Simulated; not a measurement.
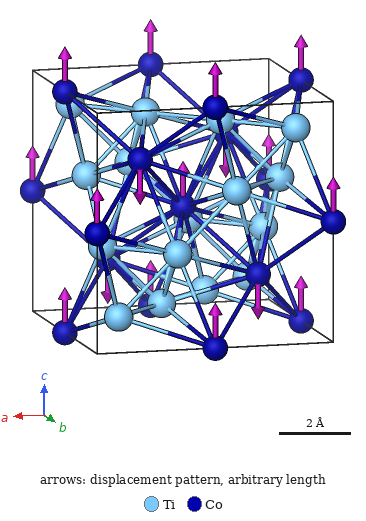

Phonons of solid Ti$_{2}$Co at 0.98 times its rest volume, at the zone centre. The optical levels lie at 144i (×3), 104i (×2), 127 (×3), 147 (×3), 264 (×3), 460 cm⁻¹. One mode is drawn. The purple arrows are the displacements of the atoms (eigenvector over the root of the mass), of arbitrary overall length and sign. A ball-and-stick model of the conventional cell (4 times the calculation's cell), seen from a free direction. Lengths and directions refer to the drawn axes.

Theory: DFT PBEsol, scalar-relativistic, plane waves, PAW. (plane-wave cutoff 420 eV; k-point mesh 10 × 10 × 10; occupations gaussian; smearing width 0.2 eV; collinear spin)

The frequencies depend somewhat on the k-mesh and the smearing.

### Which of these frequencies is the drawn mode's?

The level at 127 cm⁻¹. This is the T₂g mode (triply degenerate; one member of the set is drawn), optical level 3 of 6, counted from below (2 lower levels are imaginary, so the structure is unstable), Raman-active by symmetry. The Ti atoms stay at rest; all motion is along c; atoms of one kind move against one another, with no net shift of their sublattice.

Time and hardware: the PBEsol phonon run behind this took 13 min of wall time on 2 threads of Intel Xeon Platinum 8488C (Sapphire Rapids), with a peak memory of 4.3 GiB. Launch command: `dft run input.yaml --threads 2 --pin off --max-ram 6144MiB --backend cpu --events-out ev --progress --plain --runs-dir out`. The host was shared, and the program was a development build.
